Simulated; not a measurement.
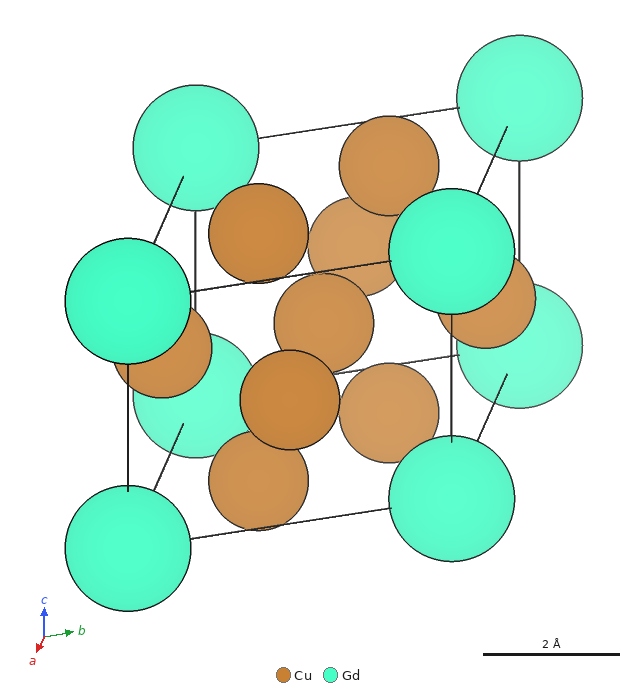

Shown here is a spheres-only view of the crystal, taken from a general direction. The wireframe shows the conventional unit cell. Cell: a = 5.036 Å, b = 5.036 Å, c = 4.102 Å, α = 90.00°, β = 90.00°, γ = 120.00°.

- The structure is one of GdCu$_{5}$.
- Space group: P6/mmm (No. 191). Lattice: primitive hexagonal.
- The arrangement is known as CaCu₅ type.
- The cell comprises 1 formula unit: 1 Gd, 5 Cu.
- The coordination shell of Gd holds 18 Cu at about 2.9 to 3.2 Å.

The structure comes from a structure as deposited in the Crystallography Open Database. Earlier steps of the study may have refined or changed the cell and positions. It was run through an electronic-structure code as a DFT input.

Run time: the run behind this (6 atoms in its input) needed 26 s on 2 threads of Arm Neoverse V1. The host was shared with other jobs. The program was a development build.
